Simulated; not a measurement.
Input

```
crystal:
  lattice:
    - [3.0384378471, 0.0, 0.0]
    - [-1.5192189235, 2.6313643634, 0.0]
    - [0.0, 0.0, 6.6444558839]
  atoms:
    - { symbol: Ta, position: [0.3333333333, 0.6666666667, 0.0301041378] }
    - { symbol: Ta, position: [0.6666666667, 0.3333333333, 0.5301041378] }
    - { symbol: "N", position: [0.3333333333, 0.6666666667, 0.3548958622] }
    - { symbol: "N", position: [0.6666666667, 0.3333333333, 0.8548958622] }
basis:
  ecutwfc: 520.0
kpoints:
  mp_grid: { grid: [18, 18, 8] }
hamiltonian:
  xc: pbesol
  pseudopotentials: { kind: paw, paw: { folder: soft_1 } }
scf:
  occupations: { method: gaussian, width: 0.15 }
output:
  forces: true
  stress: true
  eigenvalues: true
  write_density: true
  write_potential: true
  elf: true
  volumetric_format: npy
```

Launched as:

```sh
dft run input.yaml --threads 2 --pin off --max-ram 4096MiB --backend cpu --events-out ev --progress --plain --runs-dir out
```

Below, planes, directions and counts refer to the conventional cell (a = 3.04 Å, b = 3.04 Å, c = 6.64 Å, α = 90.00°, β = 90.00°, γ = 120.00°).

Space group P6₃mc; a point of a scan over the structure, not its minimum; not relaxed (largest force 1.3 eV/Å); computed pressure about −13 GPa in this cell; PAW files of the earlier set (soft_1).

Computed with DFT PBEsol, scalar-relativistic, plane waves, PAW.

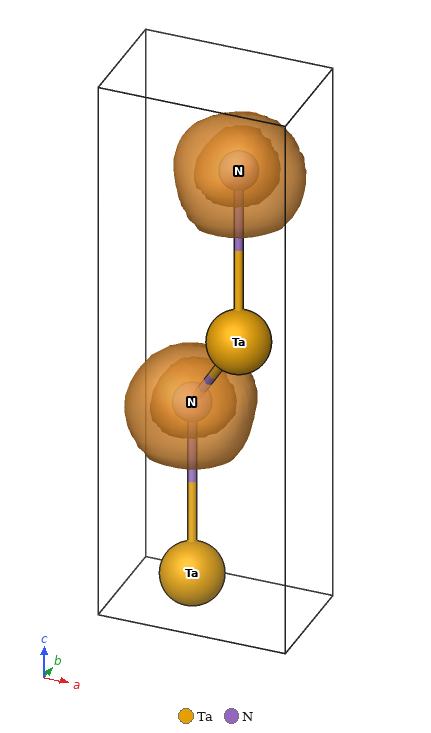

TaN. Isosurface of the electron localisation function at 0.75 (orange), seen slightly off an axis. Core shells and regions of very low density are left out. Sticks mark near contacts.

Core electrons are frozen (PAW), and the valence fields are smoothed inside the atomic spheres.

**Identify the bonds, lone pairs and shells in this picture.**

The ELF exceeds this value in two regions wrapped around N (the valence shell of each), counted in one cell of 4 atoms. Regions shared between cells count once. Profiles from the grid: Ta–N (2.11 Å): the ELF peaks at about 0.80 in the valence shell of N, 0.7 Å from its nucleus, and drops to about 0.25 between the two atoms: no shared electron pair shows on this line. Ta–Ta (3.04 Å): the ELF is about 0.30 at the midpoint.

The PBEsol single point behind this (4 atoms in its input) needed 28 s of wall time on 2 threads of Arm Neoverse N1, with a peak memory of 0.55 GiB. The host was shared, and the program was a development build.
